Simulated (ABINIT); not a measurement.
## TaS2: optical-spectrum calculation (part 2 of 2)

TaS2 (P-3m1, 3 atoms in the cell); Kohn-Sham DFT of a periodic cell, PBEsol, PseudoDojo NC SR PBEsol v0.4.1 standard, no spin polarisation (ABINIT 10.8.3); cutoff 680.28 eV, 10×10×6 k-mesh, fermi-dirac of 0.05 eV. The structure derives from an entry of the Crystallography Open Database.

Geometry of the input (Å; fractional positions):
```
3.3500  0.0000  0.0000
-1.6750  2.9012  0.0000
0.0000  0.0000  5.8600
Ta 0.0000  0.0000  0.0000
S  0.6667  0.3333  0.7500
S  0.3333  0.6667  0.2500
```

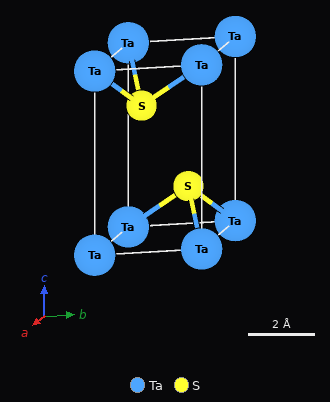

Figure 1. The structure (ball-and-stick view of the cell of the calculation, seen slightly off an axis).

## The program's output, continued
```
--- !ResultsGS
iteration_state: {dtset: 1, }
comment   : Summary of ground state results
lattice_vectors:
- [  6.3305825,   0.0000000,   0.0000000, ]
- [ -3.1652913,   5.4824453,   0.0000000, ]
- [  0.0000000,   0.0000000,  11.0737951, ]
lattice_lengths: [   6.33058,    6.33058,   11.07380, ]
lattice_angles: [ 90.000,  90.000, 120.000, ] # degrees, (23, 13, 12)
lattice_volume:   3.8433901E+02
convergence: {deltae: -1.577E-12, res2:  6.454E-13, residm:  7.163E-05, diffor: null, }
etotal    :  -8.72340326E+01
entropy   :   0.00000000E+00
fermie    :   2.85037928E-01
cartesian_stress_tensor: # hartree/bohr^3
- [ -7.96004146E-05,   0.00000000E+00,   0.00000000E+00, ]
- [  0.00000000E+00,  -7.96004147E-05,   0.00000000E+00, ]
- [  0.00000000E+00,   0.00000000E+00,  -2.66151984E-04, ]
pressure_GPa:   4.1714E+00
xred      :
- [  0.0000E+00,   0.0000E+00,   0.0000E+00, Ta]
- [  6.6667E-01,   3.3333E-01,   7.5000E-01,  S]
- [  3.3333E-01,   6.6667E-01,   2.5000E-01,  S]
cartesian_forces: # hartree/bohr
- [ -1.13423800E-28,  -6.54852615E-29,  -0.00000000E+00, ]
- [  5.67119000E-29,   2.29198415E-28,  -1.87973286E-02, ]
- [  5.67119000E-29,  -1.63713154E-28,   1.87973286E-02, ]
force_length_stats: {min:   1.30970523E-28, max:   1.87973286E-02, mean:   1.25315524E-02, }
...

 Integrated electronic density in atomic spheres:
 ------------------------------------------------
 Atom  Sphere_radius  Integrated_density
    1        2.00000          9.19627543
    2        2.00000          3.96871124
    3        2.00000          3.96871124
================================================================================

 ----iterations are completed or convergence reached----

 Mean square residual over all n,k,spin=   18.555E-08; max=  71.631E-06
 reduced coordinates (array xred) for    3 atoms
       0.000000000000      0.000000000000      0.000000000000
       0.666666666667      0.333333333333      0.750000000000
       0.333333333333      0.666666666667      0.250000000000
 rms dE/dt=  9.8127E-02; max dE/dt=  2.0816E-01; dE/dt below (all hartree)
    1       0.000000000000      0.000000000000      0.000000000000
    2      -0.000000000000     -0.000000000000      0.208157765279
    3      -0.000000000000      0.000000000000     -0.208157765279

 cartesian coordinates (angstrom) at end:
    1      0.00000000000000     0.00000000000000     0.00000000000000
    2      1.67500000000000     0.96706170090000     4.39500000000000
    3      0.00000000000000     1.93412340180000     1.46500000000000

 cartesian forces (hartree/bohr) at end:
    1     -0.00000000000000    -0.00000000000000    -0.00000000000000
    2      0.00000000000000     0.00000000000000    -0.01879732859788
    3      0.00000000000000    -0.00000000000000     0.01879732859788
 frms,max,avg= 8.8611457E-03 1.8797329E-02   0.000E+00  0.000E+00  0.000E+00 h/b

 cartesian forces (eV/Angstrom) at end:
    1     -0.00000000000000    -0.00000000000000    -0.00000000000000
    2      0.00000000000000     0.00000000000000    -0.96659750019018
    3      0.00000000000000    -0.00000000000000     0.96659750019018
 frms,max,avg= 4.5565843E-01 9.6659750E-01   0.000E+00  0.000E+00  0.000E+00 e/A
 length scales=  1.889726125908  1.889726125908  1.889726125908 bohr
              =  1.000000000000  1.000000000000  1.000000000000 angstroms
 Fermi (or HOMO) energy (hartree) =   0.28504   Average Vxc (hartree)=  -0.40195
 Eigenvalues (hartree) for nkpt=  66  k points:
 kpt#   1, nband= 17, wtk=  0.00333, kpt=  0.0000  0.0000  0.0833 (reduced coord)
  -2.24009   -1.00830   -1.00695   -1.00695   -0.27046   -0.19474    0.02996    0.12884
   0.12884    0.22961    0.25676    0.25676    0.28569    0.28569    0.29963    0.43678
   0.43679
      occupation numbers for kpt#   1
   2.00000    2.00000    2.00000    2.00000    2.00000    2.00000    2.00000    2.00000
   2.00000    2.00000    2.00000    2.00000    0.82409    0.82409    0.00071    0.00000
   0.00000
 prteigrs : prtvol=0 or 1, do not print more k-points.

--- !EnergyTerms
iteration_state     : {dtset: 1, }
comment             : Components of total free energy in Hartree
kinetic             :  2.49386000717370E+01
hartree             :  2.01905648573664E+01
xc                  : -2.10557179314937E+01
Ewald energy        : -5.53521930585893E+01
psp_core            :  2.54622996858149E+00
local_psp           : -6.61340326318841E+01
non_local_psp       :  7.63296031624616E+00
internal            : -8.72335884080360E+01
'-kT*entropy'       : -4.44203317411139E-04
total_energy        : -8.72340326113534E+01
total_energy_eV     : -2.37375895518204E+03
band_energy         : -9.50148269853262E+00
...

 Cartesian components of stress tensor (hartree/bohr^3)
  sigma(1 1)= -7.96004146E-05  sigma(3 2)=  0.00000000E+00
  sigma(2 2)= -7.96004147E-05  sigma(3 1)=  0.00000000E+00
  sigma(3 3)= -2.66151984E-04  sigma(2 1)=  0.00000000E+00

-Cartesian components of stress tensor (GPa)         [Pressure=  4.1714E+00 GPa]
- sigma(1 1)= -2.34192505E+00  sigma(3 2)=  0.00000000E+00
- sigma(2 2)= -2.34192505E+00  sigma(3 1)=  0.00000000E+00
- sigma(3 3)= -7.83046171E+00  sigma(2 1)=  0.00000000E+00

================================================================================
== DATASET  2 ==================================================================

--- !DatasetInfo
iteration_state: {dtset: 2, }
dimensions: {natom: 3, nkpt: 66, mband: 24, nsppol: 1, nspinor: 1, nspden: 1, mpw: 2317, }
cutoff_energies: {ecut:  25.0, pawecutdg:  -1.0, }
electrons: {nelect:   2.50000000E+01, charge:   0.00000000E+00, occopt:   3.00000000E+00, tsmear:   1.83747000E-03, }
meta: {optdriver: 0, ionmov: 0, optcell: 0, iscf: -3, paral_kgb: 0, }
...

 mkfilename : getden/=0, take file _DEN from output of DATASET   1.

 Real(R)+Recip(G) space primitive vectors, cartesian coordinates (Bohr,Bohr^-1):
 R(1)=  6.3305825  0.0000000  0.0000000  G(1)=  0.1579633  0.0912002  0.0000000
 R(2)= -3.1652913  5.4824453  0.0000000  G(2)=  0.0000000  0.1824004  0.0000000
 R(3)=  0.0000000  0.0000000 11.0737951  G(3)=  0.0000000  0.0000000  0.0903033
 Unit cell volume ucvol=  3.8433901E+02 bohr^3
 Angles (23,13,12)=  9.00000000E+01  9.00000000E+01  1.20000000E+02 degrees

 getcut: wavevector=  0.0000  0.0000  0.0000  ngfft=  30  30  50
         ecut(hartree)=     25.000   => boxcut(ratio)=   2.00603
--------------------------------------------------------------------------------

================================================================================

--- !BeginCycle
iteration_state: {dtset: 2, }
solver: {iscf: -3, nstep: 120, nline: 4, wfoptalg: 0, }
tolerances: {tolwfr: 1.00E-12, }
...

     iter   Etot(hartree)      deltaE(h)  residm     vres2
 Non-SCF case, kpt    1 (  0.00000  0.00000  0.08333), residuals and eigenvalues=
  3.63E-13  5.05E-13  1.51E-13  9.69E-13  9.21E-13  6.66E-13  2.58E-13  6.57E-13
  4.50E-13  3.80E-13  9.95E-13  9.13E-13  5.77E-13  2.64E-13  2.76E-13  6.61E-13
  8.88E-13  9.59E-13  9.12E-13  5.07E-13  1.90E-12  3.36E-10  2.72E-06  7.61E-05
 -2.2401E+00 -1.0083E+00 -1.0070E+00 -1.0070E+00 -2.7046E-01 -1.9474E-01
  2.9958E-02  1.2884E-01  1.2884E-01  2.2961E-01  2.5676E-01  2.5676E-01
  2.8569E-01  2.8569E-01  2.9963E-01  4.3678E-01  4.3678E-01  4.7178E-01
  4.8923E-01  6.1099E-01  6.1099E-01  6.9478E-01  7.4693E-01  7.7544E-01
 prteigrs : prtvol=0 or 1, do not print more k-points.

--- !ResultsGS
iteration_state: {dtset: 2, }
comment   : Summary of ground state results
lattice_vectors:
- [  6.3305825,   0.0000000,   0.0000000, ]
- [ -3.1652913,   5.4824453,   0.0000000, ]
- [  0.0000000,   0.0000000,  11.0737951, ]
lattice_lengths: [   6.33058,    6.33058,   11.07380, ]
lattice_angles: [ 90.000,  90.000, 120.000, ] # degrees, (23, 13, 12)
lattice_volume:   3.8433901E+02
convergence: {deltae:  0.000E+00, res2:  0.000E+00, residm:  9.993E-13, diffor:  0.000E+00, }
etotal    :  -8.72340326E+01
entropy   :   0.00000000E+00
fermie    :   2.85037931E-01
cartesian_stress_tensor: null
pressure_GPa: null
xred      :
- [  0.0000E+00,   0.0000E+00,   0.0000E+00, Ta]
- [  6.6667E-01,   3.3333E-01,   7.5000E-01,  S]
- [  3.3333E-01,   6.6667E-01,   2.5000E-01,  S]
cartesian_forces: null
force_length_stats: {min: null, max: null, mean: null, }
...

 Integrated electronic density in atomic spheres:
 ------------------------------------------------
 Atom  Sphere_radius  Integrated_density
    1        2.00000          9.19627529
    2        2.00000          3.96871130
    3        2.00000          3.96871130
================================================================================

 ----iterations are completed or convergence reached----

 Mean square residual over all n,k,spin=   54.477E-14; max=  99.931E-14
 reduced coordinates (array xred) for    3 atoms
       0.000000000000      0.000000000000      0.000000000000
       0.666666666667      0.333333333333      0.750000000000
       0.333333333333      0.666666666667      0.250000000000

 cartesian coordinates (angstrom) at end:
    1      0.00000000000000     0.00000000000000     0.00000000000000
    2      1.67500000000000     0.96706170090000     4.39500000000000
    3      0.00000000000000     1.93412340180000     1.46500000000000
 length scales=  1.889726125908  1.889726125908  1.889726125908 bohr
              =  1.000000000000  1.000000000000  1.000000000000 angstroms
 Eigenvalues (hartree) for nkpt=  66  k points:
 kpt#   1, nband= 24, wtk=  0.00333, kpt=  0.0000  0.0000  0.0833 (reduced coord)
  -2.24009   -1.00830   -1.00695   -1.00695   -0.27046   -0.19474    0.02996    0.12884
   0.12884    0.22961    0.25676    0.25676    0.28569    0.28569    0.29963    0.43678
   0.43678    0.47178    0.48923    0.61099    0.61099    0.69478    0.74693    0.77544
      occupation numbers for kpt#   1
   2.00000    2.00000    2.00000    2.00000    2.00000    2.00000    2.00000    2.00000
   2.00000    2.00000    2.00000    2.00000    0.82409    0.82409    0.00071    0.00000
   0.00000    0.00000    0.00000    0.00000    0.00000    0.00000    0.00000    0.00000
 prteigrs : prtvol=0 or 1, do not print more k-points.

--- !EnergyTerms
iteration_state     : {dtset: 2, }
comment             : Components of total free energy in Hartree
kinetic             :  2.49385999122213E+01
hartree             :  2.01905648573664E+01
xc                  : -2.10557179314937E+01
Ewald energy        : -5.53521930585893E+01
psp_core            :  2.54622996858149E+00
local_psp           : -6.61340326318841E+01
non_local_psp       :  7.63296023002510E+00
internal            : -8.72335886537728E+01
'-kT*entropy'       : -4.44203279613119E-04
total_energy        : -8.72340328570524E+01
...

--- !EnergyTermsDC
iteration_state     : {dtset: 2, }
comment             : '"Double-counting" decomposition of free energy'
band_energy         : -9.50148262330043E+00
Ewald energy        : -5.53521930585893E+01
psp_core            :  2.54622996858149E+00
xc_dc               : -2.49261426947611E+01
internal            : -8.72335884080693E+01
'-kT*entropy'       : -4.44203279613119E-04
total_energy_dc     : -8.72340326113489E+01
...

================================================================================
== DATASET  3 ==================================================================

--- !DatasetInfo
iteration_state: {dtset: 3, }
dimensions: {natom: 3, nkpt: 66, mband: 20, nsppol: 1, nspinor: 1, nspden: 1, mpw: 2317, }
cutoff_energies: {ecut:  25.0, pawecutdg:  -1.0, }
electrons: {nelect:   2.50000000E+01, charge:   0.00000000E+00, occopt:   3.00000000E+00, tsmear:   1.83747000E-03, }
meta: {optdriver: 8, wfk_task: 7, }
...

 mkfilename : getwfk/=0, take file _WFK from output of DATASET   2.

--------------------------------------------------------------------------------

 Computation of velocity matrix elements (DDK)

 Parameters extracted from the Abinit header:
    ecut:     25.0
    nkpt:    600
    mband:   24
    nsppol:  1
    nspinor: 1
    useylm:  0
    inclvkb: 2
    bmin: 1, bmax: 24
    Computing diagonal and off-diagonal matrix elements
    Between band index bmin: 1, bmax: 24

== END DATASET(S) ==============================================================
================================================================================

 -outvars: echo values of variables after computation  --------
            acell      1.8897261259E+00  1.8897261259E+00  1.8897261259E+00 Bohr
           etotal1    -8.7234032611E+01
           etotal2    -8.7234032611E+01
           etotal3     0.0000000000E+00
            fcart1    -1.1342380005E-28 -6.5485261493E-29 -0.0000000000E+00
                       5.6711900027E-29  2.2919841523E-28 -1.8797328598E-02
                       5.6711900027E-29 -1.6371315373E-28  1.8797328598E-02
            fcart3     0.0000000000E+00  0.0000000000E+00  0.0000000000E+00
                       0.0000000000E+00  0.0000000000E+00  0.0000000000E+00
                       0.0000000000E+00  0.0000000000E+00  0.0000000000E+00
            rprim      3.3500000000E+00  0.0000000000E+00  0.0000000000E+00
                      -1.6750000000E+00  2.9011851027E+00  0.0000000000E+00
                       0.0000000000E+00  0.0000000000E+00  5.8600000000E+00
           strten1    -7.9600414555E-05 -7.9600414655E-05 -2.6615198397E-04
                       0.0000000000E+00  0.0000000000E+00  0.0000000000E+00
           strten3     0.0000000000E+00  0.0000000000E+00  0.0000000000E+00
                       0.0000000000E+00  0.0000000000E+00  0.0000000000E+00
           xangst      0.0000000000E+00  0.0000000000E+00  0.0000000000E+00
                       1.6750000000E+00  9.6706170090E-01  4.3950000000E+00
                       1.6346510892E-17  1.9341234018E+00  1.4650000000E+00
             xred      0.0000000000E+00  0.0000000000E+00  0.0000000000E+00
                       6.6666666667E-01  3.3333333333E-01  7.5000000000E-01
                       3.3333333333E-01  6.6666666667E-01  2.5000000000E-01
 Calculation completed.
```

## Results in brief

```json
{"quantity": "outcome", "value": "converged"}
{"quantity": "space group (tolerance 0.01 Å)", "value": "P-3m1 (164)"}
{"quantity": "electrons treated", "value": "25"}
{"quantity": "free energy", "value": "−2373.7590 eV"}
{"quantity": "Fermi energy", "value": "7.756 eV"}
{"quantity": "gap on the k-point mesh", "value": "none (metallic)"}
{"quantity": "pressure", "value": "4.17 GPa"}
{"quantity": "largest force (length of the vector)", "value": "0.967 eV/Å"}
{"quantity": "hardware", "value": "1 thread of Intel Xeon @ 2.70GHz, 189 GiB of memory available, shared host"}
```

## Remarks

Points of doubt noted for this run: cutoff too low for stress; no intraband term. Spin–orbit coupling is left out, which matters for Ta. The cell holds an odd number of electrons but the run has no spin polarisation.
